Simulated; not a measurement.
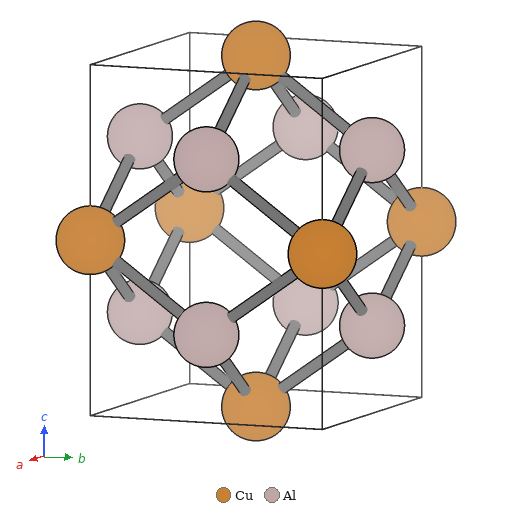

System: Al₂Cu, space group I4/mmm (No. 139). The picture shows the conventional cell.

Starting cell:
```yaml
crystal:
  lattice:
    - [-2.03034, 2.03034, 2.85109]
    - [2.03034, -2.03034, 2.85109]
    - [2.03034, 2.03034, -2.85109]
  atoms:
    - { symbol: Cu, position: [0.50000, 0.50000, 0.00000] }
    - { symbol: Al, position: [0.25000, 0.75000, 0.50000] }
    - { symbol: Al, position: [0.75000, 0.25000, 0.50000] }
```

Computed with an electronic-structure code: plane-wave DFT, no spin polarisation; energies at scaled volumes of the given cell, shape and fractions fixed, counted from the fit's minimum, third-order Birch-Murnaghan fit. Level: PBE.

- k mesh: 9×9×9
- occupations: Fermi–Dirac
- smearing width: 0.05 eV
- potentials: built-in PAW
- wave cutoff: 420 eV
- density cutoff: 1680 eV

What does the calculation give for the energy and pressure against volume? The volume takes the values 14.73, 15.04, 15.36, 15.67, 15.98, 16.30, 16.61 Å³/atom.

A third-order Birch–Murnaghan fit gives V0 = 16.13 Å³/atom, B0 = 95.8 GPa and B′ = 4.4. The energy is 42.80 meV/atom at volume 14.73 Å³/atom and 4.07 meV/atom at 16.61 Å³/atom; the lowest computed point is at volume 15.98 Å³/atom (0.40 meV/atom). The pressure falls from 10.64 GPa at volume 14.73 Å³/atom to −2.63 GPa at 16.61 Å³/atom, and changes sign near 16.13 Å³/atom.

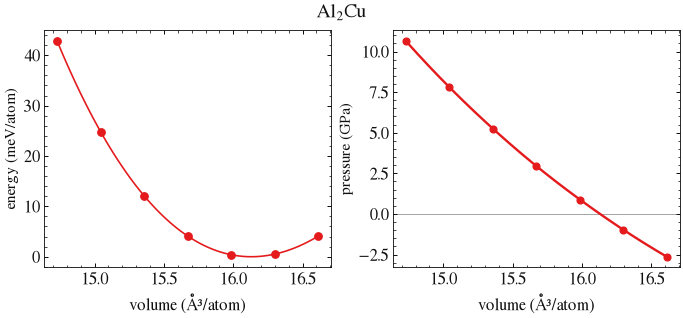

Caveats: the atomic fractions, and in a volume scan the shape, are frozen while scaling, which makes layered, chain and framework solids too stiff.

The PBE equation of state behind this (3 atoms in its input) took 11 s of wall time on 2 threads of Arm Neoverse V2. The host was shared, and the program was a development build.
